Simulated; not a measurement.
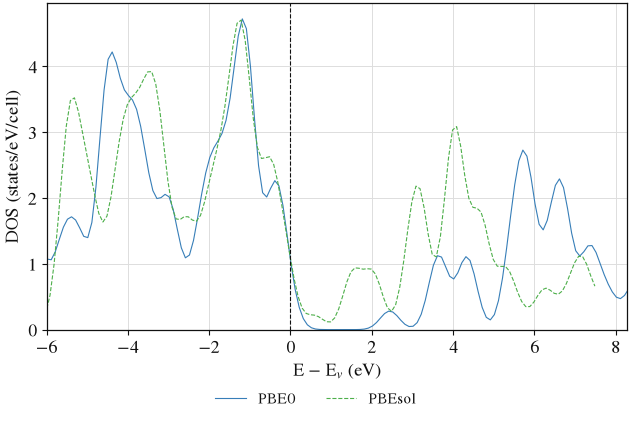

Total densities of states of WO$_{3}$, space group Pm-3m (No. 221), 4 atoms in the cell (cubic a = 3.806 Å), by two methods on the same cell. The DOS curves are built from the levels of the k mesh with Gaussians 0.55 eV wide, which also blur the band edges; ripples of that width can come from the mesh. Each is counted from its own valence-band top.

How do the methods compare?

PBE0 gives a gap of 2.41 eV and PBEsol gives a gap of 0.57 eV.

Settings. PBE0: built-in PAW, no spin polarisation, no spin-orbit coupling, 6×6×6 k mesh, 420 eV cutoff, Fermi-Dirac smearing of 0.05 eV. PBEsol: built-in PAW, no spin polarisation, no spin-orbit coupling, 7×7×7 k mesh, 420 eV cutoff, Fermi-Dirac smearing of 0.05 eV.

Gaps are the smallest over all k points computed. The cell is at −1 GPa in PBEsol and −5 GPa in PBE0. Spin-orbit coupling is left out, which matters for W. The PAW data sets were made with another functional. The usual form of WO3 is monoclinic. PBEsol: the k mesh misses the band edges, so the gap on the mesh is wider than the one along the path. LDA, GGA and most meta-GGA functionals understate gaps.

Wall-clock times with 4 atoms in the input: PBEsol band structure, 10 s on 2 threads of Intel Xeon at 2.5 GHz (Skylake/Cascade Lake); PBE0 band structure, 1.9 min on one NVIDIA H100 GPU, with 2 threads of AMD EPYC 7R13 (Zen 3). The times give a sense of scale, and aren't a controlled comparison. The hosts were shared, so the times are rough. The program was a development build.
